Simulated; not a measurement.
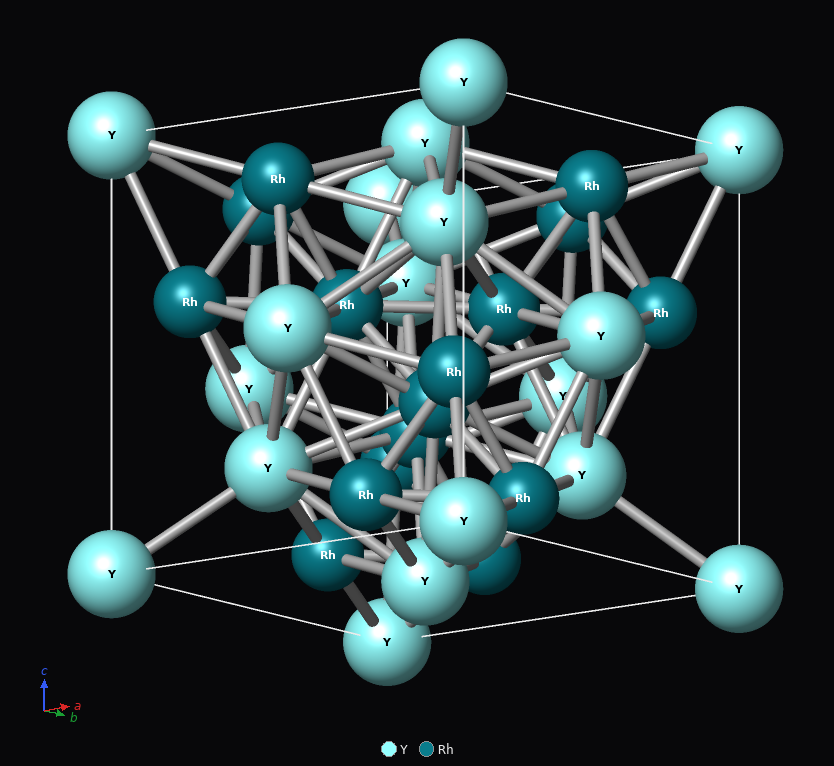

Structure drawing (ball-and-stick), viewed from a general direction. The edges of the conventional unit cell are marked.

YRh2, space group Fd-3m (No. 227), a = 7.23 Å, b = 7.23 Å, c = 7.23 Å, α = 90.00°, β = 90.00°, γ = 90.00°.

The calculation used an electronic-structure code, DFT PBE, scalar-relativistic, plane waves, PAW, with a cutoff energy of 420 eV, k-points about 0.19 Å⁻¹ apart, Gaussian smearing of 0.1 eV, no spin polarisation.

### Does it come out as a metal, or with a gap?

A metal: bands cross the Fermi level.

### What is the pressure at this volume?

The computed pressure is 26.4 GPa (compressed: it would expand).

The initial geometry was a structure as deposited in the Crystallography Open Database. The cell was then strained or its atoms displaced on purpose. It was run through an electronic-structure code as a DFT input.

At this level of theory the cell isn't at rest (compressed, at 26 GPa), so its distances can differ from those at equilibrium, the more so the softer the solid.

Cost: the PBE single point behind this (6 atoms in its input) took 6.1 s on one thread of Arm Neoverse V2. Command: `dft run input.yaml --threads 1 --pin off --max-ram 2560MiB --backend cpu --events-out ev --progress --plain --runs-dir out`. The host was shared, so the time is rough. The program was a development build.
